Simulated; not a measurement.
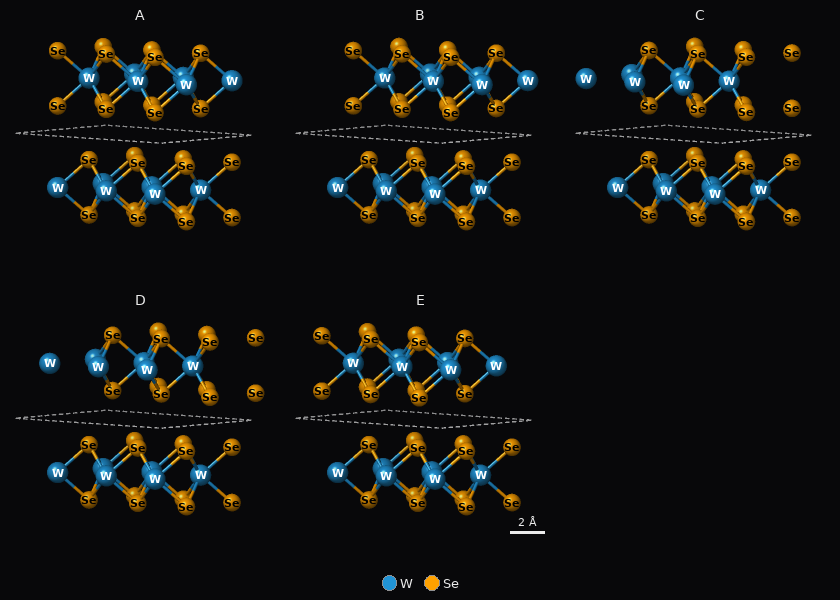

A scan of solid WSe₂ (P6_3/mmc) along one coordinate. The picture is a ball-and-stick view of the layers on both sides of the dashed plane, seen from the side, nearly along that plane.

Theory: DFT PBEsol, scalar-relativistic, plane waves, PAW. Settings: plane-wave cutoff 420 eV; k-point mesh 9 × 9 × 2; occupations gaussian; smearing width 0.05 eV; no spin polarisation. Energies (free energies at the smearing named) are counted from the relaxed crystal.

Question: Which coordinate changes from frame to frame?

Answer: The crystal above a cut along the (0 0 1) plane of the conventional cell (between a plane of Se below and one of Se above, 3.26 Å apart) is slid rigidly by fractions of an in-plane lattice vector 5.67 Å long (a generalised stacking fault). In the frames the slip is 0.00 (A), 0.167 (B), 0.333 (C), 0.583 (D), 0.833 (E). One cut stands in each cell, which starts 13.2 Å high; nothing is relaxed, and the dashed outline marks the cut. Their energies are 0.0 mJ/m², 100.6 mJ/m², 225.3 mJ/m², 62.2 mJ/m², 42.7 mJ/m².

Limits of the set-up: layers or molecules are held without a dispersion correction, so any spacing between them is unreliable.

Timing: 12 of the runs behind this (PBEsol single point; inputs of 6 atoms) needed 6.8 to 15 s of wall time each (median 10 s), on 2 threads of AMD EPYC 7R43 (Zen 3). Launch command: `dft run input.yaml --threads 2 --pin off --max-ram 5120MiB --backend cpu --events-out ev --progress --plain --runs-dir out`. The hosts were shared, and the program was a development build.
